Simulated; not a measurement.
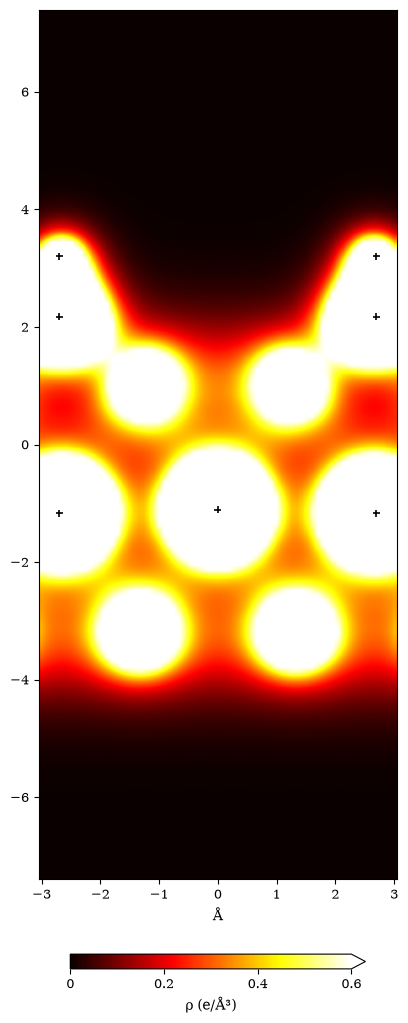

The valence pseudo-density on a plane through atoms (crosses mark nuclei in the plane).

Level of theory: DFT PBE+D3(BJ), scalar-relativistic, plane waves, PAW.

Candidates:
A. HRu12N (slab), a = 5.40 Å, b = 5.40 Å, c = 24.27 Å, α = 90.00°, β = 90.00°, γ = 120.00°. Relaxed with some atoms held in place (force components of up to 0.4 eV/Å remain on those); computed without spin polarisation.
B. MnBi2Te4, a = 4.28 Å, b = 4.28 Å, c = 40.45 Å, α = 90.00°, β = 90.00°, γ = 120.00°. Space group R-3m; spin-polarised.

Q: Which candidate gave the map?

A: Candidate A: HRu12N on the (100) plane of the calculation cell, a cut from vacuum to vacuum, which holds Ru, N and H. N–H (1.02 Å): the density is about 2.9 e/Å³ at the midpoint.

Cost: of two timed runs behind this, the shorter needed 55 s of wall time and the longer 13 min, on 4 to 8 threads of AMD EPYC 7R13 (Zen 3) or Intel Xeon at 2.5 GHz (Skylake/Cascade Lake). Shared hosts; development build.
